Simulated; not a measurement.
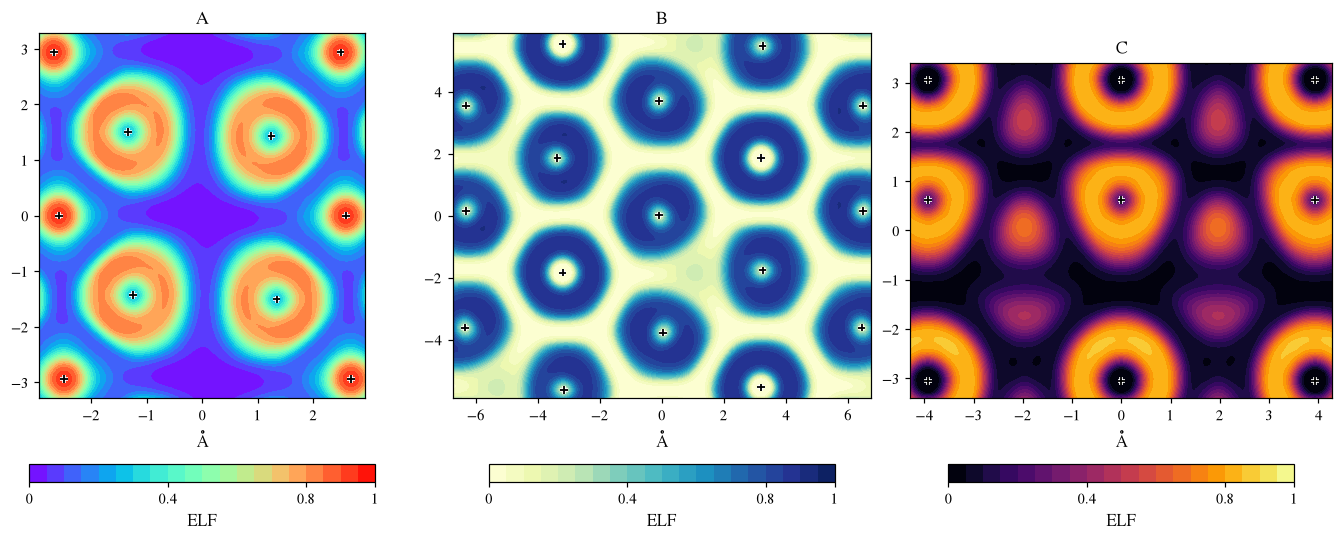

The electron localisation function of 3 systems, each on a plane through atoms (crosses mark nuclei in the plane).

The calculation used DFT, PBE, plane-wave PAW, default files, scalar-relativistic.

System 1: La₂O₃, the (010) plane of the conventional cell. Space group P-3m1; a cell that goes back to a database of computed crystals (as listed there, or changed since), not necessarily the ambient phase.

System 2: Cs₃Tl₂Cl₉, the (111) plane of the calculation cell. Space group R-3c; not relaxed (largest force 1.1 eV/Å); computed pressure about 2 GPa in this cell.

System 3: CuO, the (11̄0) plane of the conventional cell. Space group C2/c; a cell that goes back to a database of computed crystals (as listed there, or changed since), not necessarily the ambient phase; the program warned that a starting moment wasn't kept; spin-polarised, but the moments vanished.

```cif
data_structure
_symmetry_space_group_name_H-M 'P 1'
_symmetry_Int_Tables_number 1
_cell_length_a 4.2495
_cell_length_b 4.0609
_cell_length_c 5.1607
_cell_angle_alpha 90.000
_cell_angle_beta 92.503
_cell_angle_gamma 90.000
_cell_volume 88.97
loop_
_atom_site_label
_atom_site_type_symbol
_atom_site_fract_x
_atom_site_fract_y
_atom_site_fract_z
_atom_site_occupancy
Cu1 Cu 0.25000 0.75000 0.50000 1
Cu2 Cu 0.75000 0.25000 0.50000 1
Cu3 Cu 0.25000 0.25000 0.00000 1
Cu4 Cu 0.75000 0.75000 0.00000 1
O1 O 0.00000 0.48613 0.25000 1
O2 O 0.50000 0.98613 0.25000 1
O3 O 0.00000 0.51387 0.75000 1
O4 O 0.50000 0.01387 0.75000 1
```

Which map belongs to which system?

Panel A is system 3, CuO: the plane holds Cu and O. Cu–O (1.95 Å): the ELF peaks at about 0.85 in the valence shell of O, 0.6 Å from its nucleus, and is about 0.20 at the midpoint; no localised pair shows between them. Panel B is system 2, Cs₃Tl₂Cl₉: the plane holds Cs and Cl. Cs–Cl (3.62 Å): the ELF is about 0.05 at the midpoint (an ionic contact with no shared pair). Panel C is system 1, La₂O₃: the plane holds La and O. La–O (2.44 Å): the ELF is about 0.25 at the midpoint (a closed-shell, largely ionic contact).

Time and hardware: 3 timed runs behind this (inputs of 4 to 28 atoms) needed 8.1 to 85 s of wall time each, on 1 to 2 threads of Arm Neoverse V1 or Arm Neoverse V2. Launch command of the longest: `dft run input.yaml --threads 1 --pin off --max-ram 3072MiB --backend cpu --events-out ev --progress --plain --runs-dir out`. The hosts were shared, so the times are rough. The program was a development build.
